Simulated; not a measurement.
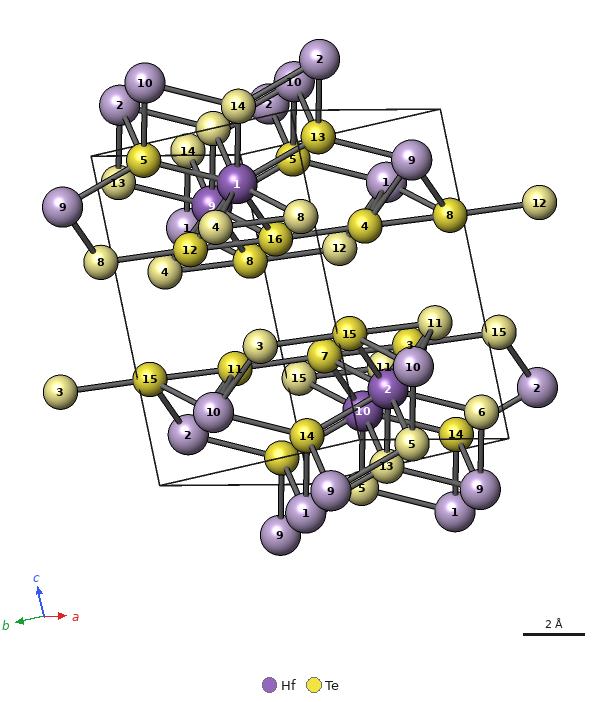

Figure 1. The structure (ball-and-stick view of the reduced cell, seen at an oblique angle; neighbours outside the cell are drawn fainter; atoms are numbered from 1 in the order of the input). Near neighbours in the crystal (not all of them lie inside the picture): Hf has 8 Te at 2.94 to 3.21 Å; Te has 2 Hf at 2.94 to 2.95 Å and 2 Te at 2.90 to 3.05 Å; Te has 4 Hf at 2.96 to 3.21 Å.

## HfTe3: single-point calculation (part 1 of 2)

- system: HfTe3 (P2₁/m, 16 atoms in the cell)
- method: DFT PBE+D3(BJ), scalar-relativistic, plane waves, PAW, no spin polarisation

The structure derives from a Materials Project entry. Figures and captions count atoms from 1; the log counts them from 0 in places.

The program's output:
```
Engine: dft, x86_64-unknown-linux-gnu
Pseudopotentials: kind: paw
Pseudopotential: Hf, paw, valence charge 26, recommended cutoff 420 eV (normal), Hf.paw
Pseudopotential: Te, paw, valence charge 16, recommended cutoff 420 eV (normal), Te.paw
Functional definition: PBE
  parameter kappa = 0.804
  parameter beta = 0.06672455060314922
  exchange = pbe_x(kappa = kappa, mu = beta*pi^2/3)
  correlation = pbe_c(beta = beta)
Crystal: 16 atoms, lattice volume = 489.138 Å³
Basis set: ecut = 420 eV, 9523 PW (Γ), exchange–correlation on 160×160×96 points (8 copies of the dense FFT grid, shifted against one another)
Bands: 178, of which v1, the nominal top of the filled ones, is band 148 counted from 1 (147 counted from 0)
Symmetry: 8 space group operations
Space group: P21/m (ITA 11), of the structure as read, at distance tolerance 7.9e-5 Å
k-points: 24 of 64
Non-local potential: Hf, projectors of the file, l = 0: 3, l = 1: 2, l = 2: 2, l = 3: 3
Non-local potential: Te, projectors of the file, l = 0: 2, l = 1: 2, l = 2: 2, l = 3: 2
PAW form: soft (Blöchl's): semilocal exchange-correlation on the pseudo side does not see the compensation charge
PAW one-centre angular grid: Hf, 590 points (default); XC on 64 Gauss nodes
PAW one-centre angular grid: Te, 590 points (default); XC on 64 Gauss nodes
Initial density: superposition of atomic densities (neutral atoms: chi_scale 0, normalization atom), corrected by the library's trained network
Initial wavefunctions: pseudopotential atomic-orbital guess
Functional: x = pbe(κ = 0.804, μ = 0.2195149727645171), c = pbe(β = 0.06672455060314922)
SCF iter   1: F=—  HF=-146661.905090 eV  |F-HF|=—  |Δ(HF+E_count)|=         —  Δρ=2.66e-3  dr2=5.26e-2  ethr=1.77e-3  ⟨swp⟩=6.0  Hψ=15318  notcnv=0  defer=41
preconditioner: auto → LDOS  [metal: Δε(μ)=0.012 eV  Ē_g=10.983 eV  σ=0.050 eV  W_gap=0.06  n_scr=130 (ndim 8)  ℏωp=20.1 eV  f_vac=0.087  D(μ)=4.73/eV (n_scr^D=22)  β→1.0]
SCF iter   2: F=—  HF=-146661.922162 eV  |F-HF|=—  |Δ(HF+E_count)|=   1.71e-2  Δρ=1.33e-3  dr2=2.10e-2  ethr=1.78e-5  ⟨swp⟩=2.0  Hψ=8588  notcnv=0  defer=508
SCF iter   3: F=—  HF=-146661.917957 eV  |F-HF|=—  |Δ(HF+E_count)|=   4.21e-3  Δρ=7.40e-4  dr2=5.74e-3  ethr=7.08e-6  ⟨swp⟩=2.0  Hψ=7422  notcnv=0  defer=508
SCF iter   4: F=—  HF=-146661.916531 eV  |F-HF|=—  |Δ(HF+E_count)|=   1.43e-3  Δρ=2.06e-4  dr2=4.33e-4  ethr=1.94e-6  ⟨swp⟩=2.0  Hψ=7228  notcnv=0  defer=508
SCF iter   5: F=—  HF=-146661.916437 eV  |F-HF|=—  |Δ(HF+E_count)|=   9.37e-5  Δρ=5.22e-5  dr2=3.96e-5  ethr=1.46e-7  ⟨swp⟩=2.0  Hψ=7230  notcnv=0  defer=508
SCF iter   6: F=—  HF=-146661.916389 eV  |F-HF|=—  |Δ(HF+E_count)|=   4.83e-5  Δρ=9.11e-6  dr2=5.23e-7  ethr=1.34e-8  ⟨swp⟩=2.0  Hψ=7216  notcnv=0  defer=508
SCF iter   7: F=-146661.916389 eV  HF=-146661.916389 eV  |F-HF|=2.71e-8  |Δ(HF+E_count)|=   2.32e-7  Δρ=3.06e-6  dr2=3.43e-8  ethr=3.38e-11  ⟨swp⟩=11.6  Hψ=21807  notcnv=0
SCF 1 converged in 7 iterations: F = -146661.916389 eV  dr2 = 3.43e-8
  greatest PAW one-centre occupation: 0.998 electrons in one spin orbital (limit 2), on the Hf atom at site 9 (counted from 0), in its partial waves of l = 3
```

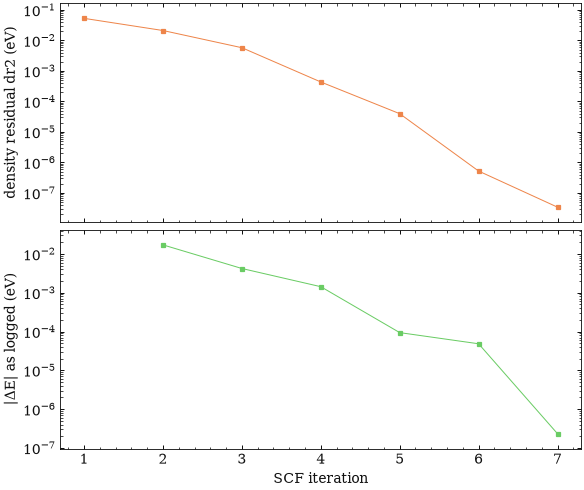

Figure 2. Convergence of the self-consistent field: density residual dr2 and size of the energy change against the SCF iteration. The residual falls at every step.

```
── core hole 1/3: 3d of Te 2 ──
── 3d of Te 2: 572.039 eV over the cell without the hole, in 17 iterations ──
── core hole 2/3: 3d of Te 4 ──
── 3d of Te 4: 571.888 eV over the cell without the hole, in 17 iterations ──
── core hole 3/3: 3d of Te 6 ──
── 3d of Te 6: 572.045 eV over the cell without the hole, in 17 iterations ──
SCF converged after 7 iterations
Free energy (F): -146661.916389 eV
Harris-Foulkes:  -146661.916389 eV  (|F-HF|=2.71e-8)
Internal energy: -146661.877951 eV  (E = F + TS)
E sigma→0 (E₀):  -146661.897170 eV
Entropy (-TS):   -0.038439 eV (-2.402 meV/atom)
Fermi energy:    10.601670 eV
--- Per-component energies (eV) ---
  E_band       = -3604.306171
  E_kinetic    = 3849.190043
  E_local      = -47803.851114  (includes V_loc(G=0)·N_el)
  E_nonlocal   = -8701.132190
  E_hartree    = 25107.936076
  E_xc         = -2688.537638
  E_vxc        = -2311.019585  (∫ρ·V_xc dr)
  E_paw        = -83652.978462  (= ΣΔE_a)
  E_vpaw       = 1146.625397  (= ΣTr[D̂ρ^β])
  E_aug_tail   = -0.002255  (compensation charges beyond the density's cutoff)
  E_ewald      = -32765.466049
  E_disp       = -7.036361  (pairwise vdW)
  E_smearing   = -0.038439  (= −TS)
  E_closure    = -0.000000  (closes the sum)
  Σ components = -146661.916389   (vs F -146661.916389, Δ=0.00e0)
--- Forces (eV/Å), atoms counted from 1 ---
  atom   1  Hf    -0.00033386     0.00000000    -0.02574040
  atom   2  Hf     0.00033386     0.00000000     0.02574040
  atom   3  Te     0.04621041     0.00000000    -0.02247217
  atom   4  Te    -0.04621041     0.00000000     0.02247217
  atom   5  Te    -0.00110280     0.00000000    -0.02137106
  atom   6  Te     0.00110280    -0.00000000     0.02137106
  atom   7  Te    -0.04125787     0.00000000    -0.00619193
  atom   8  Te     0.04125787    -0.00000000     0.00619193
  atom   9  Hf    -0.00033386     0.00000000    -0.02574040
  atom  10  Hf     0.00033386     0.00000000     0.02574040
  atom  11  Te     0.04621041     0.00000000    -0.02247217
  atom  12  Te    -0.04621041     0.00000000     0.02247217
  atom  13  Te    -0.00110280     0.00000000    -0.02137106
  atom  14  Te     0.00110280    -0.00000000     0.02137106
  atom  15  Te    -0.04125787     0.00000000    -0.00619193
  atom  16  Te     0.04125787    -0.00000000     0.00619193
  max |Σ_I F_I| component: 2.78e-17 eV/Å
--- Band table (eV; the first three rows and the last of 24) ---
  k-point 0: bands = ["-51.8792", "-51.8792", "-51.8782", "-51.8782", "-26.1242", "-26.1242", "-26.0725", "-26.0725", "-26.0341", "-26.0341", "-26.0257", "-26.0257", "-26.0136", "-26.0136", "-26.0110", "-26.0110", "-25.9990", "-25.9990", "-25.9975", "-25.9975", "-25.9906", "-25.9906", "-25.9842", "-25.9841", "-25.9815", "-25.9815", "-25.9625", "-25.9624", "-25.8413", "-25.8413", "-25.8412", "-25.8411", "-25.8368", "-25.8368", "-25.8363", "-25.8362", "-25.8340", "-25.8339", "-25.8314", "-25.8314",
      "-25.8297", "-25.8297", "-25.8267", "-25.8267", "-25.8127", "-25.8109", "-25.8109", "-25.8104", "-25.8097", "-25.8030", "-25.8030", "-25.7992", "-25.7956", "-25.7956", "-25.7941", "-25.7937", "-25.7873", "-25.7871", "-25.7867", "-25.7867", "-25.7811", "-25.7794", "-25.7783", "-25.7783", "-20.5515", "-20.5515", "-20.5361", "-20.5305", "-20.5202", "-20.5202", "-20.4920", "-20.4909", "-20.4822", "-20.4791", "-20.4732", "-20.4732", "-2.1334", "-1.9236", "-1.8814", "-1.8814",
      "-1.8711", "-1.8711", "-1.8708", "-1.8705", "-1.8703", "-1.8621", "-1.8601", "-1.8599", "-1.8594", "-1.8594", "-1.8557", "-1.8557", "-1.8549", "-1.8538", "-1.8533", "-1.8529", "-1.8529", "-1.8483", "-1.8483", "-1.8452", "-1.8452", "-1.8449", "-1.8444", "-1.8410", "-1.8405", "-1.6577", "-0.7674", "-0.5397", "-0.5397", "0.0887", "0.0887", "0.1448", "0.1448", "0.3811", "1.1026", "1.1290", "4.9283", "5.2410", "5.4896", "5.4896",
      "6.0261", "6.1472", "6.8320", "6.8331", "6.8331", "7.0791", "7.0791", "8.2554", "8.2554", "8.3633", "8.5654", "8.5654", "8.6129", "8.6739", "8.8146", "8.8146", "9.1292", "9.1645", "9.1645", "9.4351", "9.6819", "9.6819", "9.8195", "9.9611", "10.2899", "10.2899", "10.3342", "10.4182", "10.8042", "11.1930", "11.2034", "11.5582", "12.7551", "12.7968", "12.7968", "13.0606", "13.1299", "13.2621", "13.2621", "13.5893",
      "13.5893", "13.6032", "13.8540", "13.9778", "14.0803", "14.1080", "14.1080", "14.2783", "14.5044", "14.5956", "15.0321", "15.0321", "15.1031", "15.2166", "15.2636", "15.2636", "15.6530", "15.8989"]
```

Cost: the PBE+D3(BJ) single point behind this (16 atoms in its input) took 17 min of wall time on 4 threads of Intel Xeon Platinum 8259CL (Skylake/Cascade Lake), with a peak memory of 4 GiB. The command was `dft run input.yaml --threads 4 --pin off --max-ram 10240MiB --backend cpu --events-out ev --progress --plain --runs-dir out`. The host was shared with other jobs. The program was a development build.
